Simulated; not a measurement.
Nudged elastic band, with input and output: Al$_{2}$Ga$_{7}$N$_{8}$ (part 3 of 3)

Continued. System: Al$_{2}$Ga$_{7}$N$_{8}$ (defect cell, 17 atoms in the cell). Method: DFT PBE, scalar-relativistic, plane waves, PAW, no spin polarisation; cutoff 420 eV, 2×2×2 k-mesh, Gaussian smearing of 0.02 eV. The structure derives from a Materials Project entry. It belongs to a series of runs on one base structure; here: climbing-image band for the jump of Ga by 0.61 A.

Geometry of the input (Å; fractional positions):
```
-4.5114  4.5114  0.0000
0.0000  4.5114  -4.5114
-4.5114  0.0000  -4.5114
Al 0.4897  0.5050  0.4958
Al 0.0137  -0.0209  0.0237
Ga -0.0289  0.5164  0.5284
Ga 0.5140  -0.0100  -0.0275
Ga -0.0289  -0.0204  0.5284
Ga 0.5140  0.5191  -0.0275
Ga -0.0052  0.4987  0.0034
Ga 0.6463  -0.0457  0.4405
N  0.6034  0.1504  0.6188
N  0.1374  0.5994  0.1354
N  0.6034  0.6231  0.6188
N  0.1374  0.1233  0.1354
N  0.1320  0.6119  0.6397
N  0.6571  0.1423  0.0538
N  0.6237  0.6212  0.1295
N  0.0667  0.1306  0.6677
Ga 0.2894  1.1943  0.3176
```

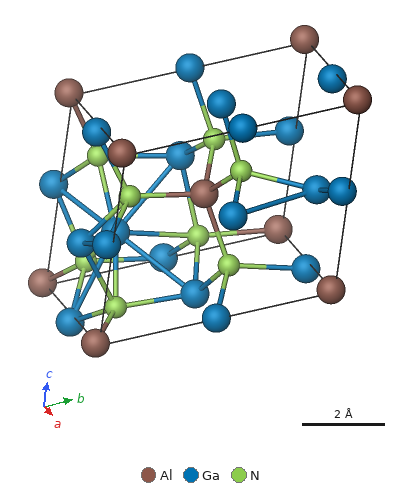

Fig. 1: The input geometry (ball-and-stick view of the cell of the calculation, seen slightly off an axis).

## Output, continued
```
  k-point 7: bands = ["-5.8208", "-5.6734", "-5.3820", "-5.1948", "-5.0655", "-5.0252", "-4.9925", "-4.7627", "-4.2615", "-4.2589", "-3.9170", "-3.7991", "-3.5724", "-3.5209", "-3.5088", "-3.4971", "-3.4578", "-3.4474", "-3.4093", "-3.3974", "-3.3964", "-3.3536", "-3.3429", "-3.3133", "-3.3118", "-3.2728", "-3.2415", "-3.1905", "-3.1780", "-3.1499", "-3.1478", "-3.1195", "-3.0556", "-3.0402", "-2.9744", "-2.9085", "-2.7941", "-2.1438", "-2.1335", "-2.0299", "-1.9772", "-1.8964", "-1.8251", "3.0527", "3.2986", "3.7516", "3.8301", "4.0490", "4.7167", "5.3330", "5.6022", "6.4149", "6.4402", "6.5332", "6.5883", "6.8715", "7.3173", "7.4773", "7.7027", "7.8424", "7.8724", "7.9497", "8.6354", "9.0418", "9.1085", "9.2303", "10.4060", "12.1346", "12.9968", "13.9176", "14.2229", "14.6589", "14.8820", "15.1676", "15.3035", "16.2115", "16.6980", "16.7246", "16.9255", "17.4181", "17.5234", "18.0461", "18.6771", "19.1442", "19.3400", "19.9114"]
this run last wrote the band of iteration 12 to [file]
--- NEB band (7 images, 12 band iterations, 481 SCF iterations) ---
  forward barrier  = 0.186551 eV
  backward barrier = 0.186551 eV
  lagrangian_above_aufbau_ev (what the smearing adds, to first order; not taken off the barriers): saddle image -0.000000 eV, end points -0.002816 and -0.002816 eV
  climbing image's point = of an order that was not read
  energies are F+E_penalty+E_count in eV, relative to image 0
  image     s (Å)  Δ vs image 0  max|band force component| (eV/Å)
      0    0.0000      0.000000                                 —
      1    0.2724      0.032718                          2.232e-2
      2    0.5449      0.140181                          4.095e-3
  *   3    0.8176      0.186551                          1.872e-3
      4    1.0903      0.140181                          4.097e-3
      5    1.3628      0.032718                          2.232e-2
      6    1.6351      0.000000                                 —
  climbing-image geometry (image 3):
  cell:  # Å, volume = 183.6427 Å³
    - [-4.5114331986, 4.5114331986, 0.0]
    - [0.0, 4.5114331986, -4.5114331986]
    - [-4.5114331986, 0.0, -4.5114331986]
  atoms:
    - { symbol: Al, position: [0.4965096793547283, 0.496509640788781, 0.4949150172927136] }
    - { symbol: Al, position: [-0.00740176389851072, -0.007401726041897219, 0.0301876185790314] }
    - { symbol: Ga, position: [-0.034648506915088695, 0.601918417801364, 0.4700300619469556] }
    - { symbol: Ga, position: [0.500139559705026, -0.010280006214824599, -0.010231462464732765] }
    - { symbol: Ga, position: [-0.02654360579552001, -0.026543641294132725, 0.5417458054158377] }
    - { symbol: Ga, position: [0.5197524351829933, 0.5197524146179101, -0.03905503721767467] }
    - { symbol: Ga, position: [-0.01028000549261196, 0.5001395675507578, -0.010231505382355316] }
    - { symbol: Ga, position: [0.6019182217764021, -0.034648499159209256, 0.47003019869445467] }
    - { symbol: N, position: [0.606038035791002, 0.14357506041342333, 0.6329343609309146] }
    - { symbol: N, position: [0.14139236666494848, 0.6192109645363744, 0.09726282498422023] }
    - { symbol: N, position: [0.612117954844102, 0.6121178755688161, 0.6126581647482254] }
    - { symbol: N, position: [0.12711803302393793, 0.12711804262440082, 0.14524661144001885] }
    - { symbol: N, position: [0.1435751010177596, 0.6060379980642596, 0.6329343308961355] }
    - { symbol: N, position: [0.619210897612661, 0.1413923546118911, 0.09726292989561662] }
    - { symbol: N, position: [0.6198472402399269, 0.6198472344649928, 0.12832729776143853] }
    - { symbol: N, position: [0.09996875601103972, 0.09996857139598525, 0.6706245435182209] }
    - { symbol: Ga, position: [0.24334263447720406, 1.2433427638711074, 0.3173320026609795] }
```

## The last band as extended XYZ (Å, eV, eV/Å)
```
17
Lattice="-4.5114 4.5114 0.0000 0.0000 4.5114 -4.5114 -4.5114 0.0000 -4.5114" Properties=species:S:1:pos:R:3:forces:R:3 image=0 energy=-30628.67662
Al   -4.4462    4.4876   -4.5154    0.0007   0.0018   0.0019
Al   -0.1688   -0.0324   -0.0126    0.0007   0.0006   0.0013
Ga   -2.2538    2.1996   -4.7139    0.0052   0.0011  -0.0037
Ga   -2.1947    2.2737    0.1691    0.0028  -0.0015   0.0043
Ga   -2.2535   -0.2225   -2.2917    0.0047  -0.0036   0.0008
Ga   -2.1948    4.6605   -2.2179    0.0028   0.0044  -0.0018
Ga    0.0082    2.2266   -2.2651    0.0035  -0.0013  -0.0013
Ga   -4.9034    2.7100   -1.7815    0.0075   0.0014   0.0015
N    -5.5135    3.4004   -3.4698   -0.0009  -0.0019  -0.0004
N    -1.2309    3.3243   -3.3152   -0.0021  -0.0005   0.0005
N    -5.5137    5.5332   -5.6025   -0.0007  -0.0005  -0.0019
N    -1.2308    1.1764   -1.1672   -0.0022   0.0004  -0.0005
N    -3.4817    3.3562   -5.6468   -0.0028  -0.0010  -0.0008
N    -3.2075    3.6067   -0.8848   -0.0067  -0.0003  -0.0005
N    -3.3983    5.6163   -3.3867   -0.0004  -0.0010  -0.0007
N    -3.3130    0.8901   -3.6012   -0.0033  -0.0033  -0.0037
Ga   -2.7383    6.6934   -6.8208   -0.0089   0.0051   0.0051
17
Lattice="-4.5114 4.5114 0.0000 0.0000 4.5114 -4.5114 -4.5114 0.0000 -4.5114" Properties=species:S:1:pos:R:3:forces:R:3 image=1 energy=-30628.64390
Al   -4.4502    4.4775   -4.4918    0.0221  -0.0032  -0.0212
Al   -0.1544   -0.0579   -0.0498   -0.0394   0.0106   0.0162
Ga   -2.1503    2.3244   -4.7542   -0.0982  -0.1546   0.0260
Ga   -2.1941    2.2248    0.1544    0.0330   0.0063   0.0317
Ga   -2.2927   -0.2255   -2.3252    0.0459   0.0009   0.0042
Ga   -2.1707    4.6817   -2.1789    0.0178  -0.0134  -0.0278
Ga    0.0312    2.2133   -2.2321   -0.0388   0.0073  -0.0246
Ga   -4.9130    2.7045   -1.8171   -0.0214   0.0930   0.0710
N    -5.5444    3.3878   -3.4899    0.0412   0.0048  -0.0189
N    -1.1918    3.3547   -3.2623   -0.0466  -0.0421  -0.0265
N    -5.4754    5.5263   -5.5822    0.0345   0.0002  -0.0421
N    -1.2521    1.1598   -1.1996    0.0054   0.0090   0.0008
N    -3.4959    3.3757   -5.6370    0.0154  -0.0028  -0.0407
N    -3.2025    3.5142   -0.9574    0.0227   0.0540   0.0547
N    -3.3919    5.5976   -3.3637    0.0035  -0.0017  -0.0113
N    -3.3304    0.9347   -3.6222    0.0908   0.0248  -0.0892
Ga   -2.6855    6.7066   -6.8853   -0.0878   0.0071   0.0974
17
Lattice="-4.5114 4.5114 0.0000 0.0000 4.5114 -4.5114 -4.5114 0.0000 -4.5114" Properties=species:S:1:pos:R:3:forces:R:3 image=2 energy=-30628.53644
Al   -4.4652    4.4790   -4.4797    0.0204  -0.0009  -0.0211
Al   -0.1302   -0.0643   -0.0745   -0.0185   0.0049   0.0234
Ga   -2.0540    2.4494   -4.7938   -0.0983  -0.1337   0.0421
Ga   -2.2049    2.2160    0.1233    0.0185   0.0068   0.0259
Ga   -2.3118   -0.2361   -2.3250    0.0257   0.0070  -0.0143
Ga   -2.1692    4.6871   -2.1735    0.0116  -0.0028  -0.0178
Ga    0.0631    2.2117   -2.2187   -0.0225   0.0026  -0.0218
Ga   -4.8777    2.6385   -1.8869   -0.0342   0.0940   0.0785
N    -5.5675    3.3819   -3.4969    0.0381   0.0000  -0.0050
N    -1.1302    3.3941   -3.2455   -0.0545  -0.0461  -0.0261
N    -5.5001    5.5207   -5.5542    0.0444  -0.0032  -0.0463
N    -1.2397    1.1514   -1.2132   -0.0020   0.0063   0.0058
N    -3.5041    3.3822   -5.6112    0.0102  -0.0001  -0.0388
N    -3.2234    3.4702   -1.0245    0.0237   0.0461   0.0498
N    -3.3848    5.5942   -3.3681    0.0006   0.0022  -0.0032
N    -3.3908    0.9162   -3.5605    0.1153   0.0183  -0.1129
Ga   -2.6034    6.7079   -6.9617   -0.0786  -0.0013   0.0818
17
Lattice="-4.5114 4.5114 0.0000 0.0000 4.5114 -4.5114 -4.5114 0.0000 -4.5114" Properties=species:S:1:pos:R:3:forces:R:3 image=3 energy=-30628.49007
Al   -4.4727    4.4799   -4.4727    0.0004  -0.0007   0.0004
Al   -0.1028   -0.0668   -0.1028    0.0000  -0.0004   0.0000
Ga   -1.9642    2.5592   -4.8360   -0.0002   0.0011  -0.0003
Ga   -2.2102    2.2100    0.0925   -0.0002   0.0001  -0.0001
Ga   -2.3243   -0.2395   -2.3243    0.0006  -0.0011   0.0006
Ga   -2.1686    4.6897   -2.1686   -0.0002  -0.0011  -0.0002
Ga    0.0925    2.2100   -2.2102   -0.0001   0.0001  -0.0002
Ga   -4.8360    2.5592   -1.9642   -0.0003   0.0011  -0.0002
N    -5.5895    3.3818   -3.5032    0.0002   0.0000  -0.0001
N    -1.0767    3.4314   -3.2323   -0.0001   0.0000   0.0001
N    -5.5255    5.5231   -5.5255    0.0004   0.0002   0.0004
N    -1.2288    1.1470   -1.2288   -0.0004  -0.0002  -0.0004
N    -3.5032    3.3818   -5.5895   -0.0001   0.0000   0.0002
N    -3.2323    3.4314   -1.0767    0.0001   0.0000  -0.0001
N    -3.3753    5.5928   -3.3753   -0.0001  -0.0003  -0.0001
N    -3.4765    0.9020   -3.4765   -0.0004  -0.0007  -0.0004
Ga   -2.5294    6.7071   -7.0409    0.0003   0.0019   0.0003
17
Lattice="-4.5114 4.5114 0.0000 0.0000 4.5114 -4.5114 -4.5114 0.0000 -4.5114" Properties=species:S:1:pos:R:3:forces:R:3 image=4 energy=-30628.53644
Al   -4.4797    4.4790   -4.4652   -0.0211  -0.0009   0.0203
Al   -0.0745   -0.0643   -0.1302    0.0234   0.0049  -0.0185
Ga   -1.8869    2.6385   -4.8777    0.0785   0.0940  -0.0342
Ga   -2.2187    2.2117    0.0631   -0.0218   0.0026  -0.0225
Ga   -2.3250   -0.2361   -2.3118   -0.0143   0.0070   0.0257
Ga   -2.1735    4.6871   -2.1692   -0.0178  -0.0028   0.0116
Ga    0.1233    2.2160   -2.2049    0.0259   0.0068   0.0185
Ga   -4.7938    2.4494   -2.0540    0.0421  -0.1337  -0.0983
N    -5.6112    3.3822   -3.5041   -0.0388  -0.0001   0.0102
N    -1.0245    3.4702   -3.2234    0.0498   0.0461   0.0237
N    -5.5542    5.5207   -5.5001   -0.0463  -0.0032   0.0444
N    -1.2132    1.1514   -1.2397    0.0058   0.0063  -0.0020
N    -3.4969    3.3819   -5.5675   -0.0050   0.0000   0.0381
N    -3.2455    3.3941   -1.1302   -0.0261  -0.0461  -0.0545
N    -3.3681    5.5942   -3.3848   -0.0032   0.0022   0.0006
N    -3.5605    0.9162   -3.3908   -0.1129   0.0183   0.1153
Ga   -2.4502    6.7079   -7.1148    0.0818  -0.0013  -0.0787
17
Lattice="-4.5114 4.5114 0.0000 0.0000 4.5114 -4.5114 -4.5114 0.0000 -4.5114" Properties=species:S:1:pos:R:3:forces:R:3 image=5 energy=-30628.64390
Al   -4.4918    4.4775   -4.4502   -0.0212  -0.0032   0.0221
Al   -0.0498   -0.0579   -0.1544    0.0162   0.0106  -0.0394
Ga   -1.8171    2.7045   -4.9130    0.0710   0.0930  -0.0214
Ga   -2.2321    2.2133    0.0312   -0.0246   0.0073  -0.0388
Ga   -2.3252   -0.2255   -2.2927    0.0042   0.0009   0.0459
Ga   -2.1789    4.6817   -2.1707   -0.0278  -0.0134   0.0178
Ga    0.1544    2.2248   -2.1941    0.0317   0.0063   0.0330
Ga   -4.7542    2.3244   -2.1503    0.0260  -0.1546  -0.0982
N    -5.6370    3.3757   -3.4959   -0.0407  -0.0028   0.0154
N    -0.9574    3.5142   -3.2025    0.0547   0.0540   0.0227
N    -5.5822    5.5263   -5.4754   -0.0421   0.0002   0.0345
N    -1.1996    1.1598   -1.2521    0.0008   0.0090   0.0054
N    -3.4899    3.3878   -5.5444   -0.0189   0.0048   0.0412
N    -3.2623    3.3547   -1.1918   -0.0265  -0.0421  -0.0466
N    -3.3637    5.5976   -3.3919   -0.0113  -0.0017   0.0035
N    -3.6222    0.9347   -3.3304   -0.0892   0.0248   0.0908
Ga   -2.3739    6.7066   -7.1970    0.0974   0.0071  -0.0878
17
Lattice="-4.5114 4.5114 0.0000 0.0000 4.5114 -4.5114 -4.5114 0.0000 -4.5114" Properties=species:S:1:pos:R:3:forces:R:3 image=6 energy=-30628.67662
Al   -4.5154    4.4876   -4.4462    0.0019   0.0018   0.0007
Al   -0.0126   -0.0324   -0.1688    0.0013   0.0006   0.0007
Ga   -1.7815    2.7100   -4.9034    0.0015   0.0014   0.0075
Ga   -2.2651    2.2266    0.0082   -0.0013  -0.0013   0.0035
Ga   -2.2917   -0.2225   -2.2535    0.0008  -0.0035   0.0047
Ga   -2.2179    4.6605   -2.1948   -0.0018   0.0044   0.0028
Ga    0.1691    2.2737   -2.1947    0.0043  -0.0015   0.0028
Ga   -4.7139    2.1996   -2.2538   -0.0037   0.0011   0.0052
N    -5.6468    3.3562   -3.4817   -0.0008  -0.0010  -0.0028
N    -0.8848    3.6067   -3.2075   -0.0005  -0.0003  -0.0067
N    -5.6025    5.5332   -5.5137   -0.0019  -0.0005  -0.0007
N    -1.1672    1.1764   -1.2308   -0.0005   0.0004  -0.0022
N    -3.4698    3.4004   -5.5135   -0.0004  -0.0019  -0.0009
N    -3.3152    3.3243   -1.2309    0.0005  -0.0005  -0.0021
N    -3.3867    5.6163   -3.3983   -0.0007  -0.0010  -0.0004
N    -3.6012    0.8901   -3.3130   -0.0037  -0.0033  -0.0033
Ga   -2.3094    6.6934   -7.2497    0.0051   0.0051  -0.0089
```

## Results in brief

```tsv
quantity	value
outcome	converged
barrier, forward	0.187 eV
barrier, backward	0.187 eV
electrons treated	137
hardware	4 threads of Arm Neoverse V1, 24 GiB of memory available, shared host
wall time	3.2 min (CPU time 8.1 min)
peak memory	1.3 GiB
```

## Remarks

The cell holds an odd number of electrons but the run has no spin polarisation, so it comes out as a metal. The k-point mesh is coarse for a cell of this size, so the results may not be converged. The order of the saddle point was not checked.
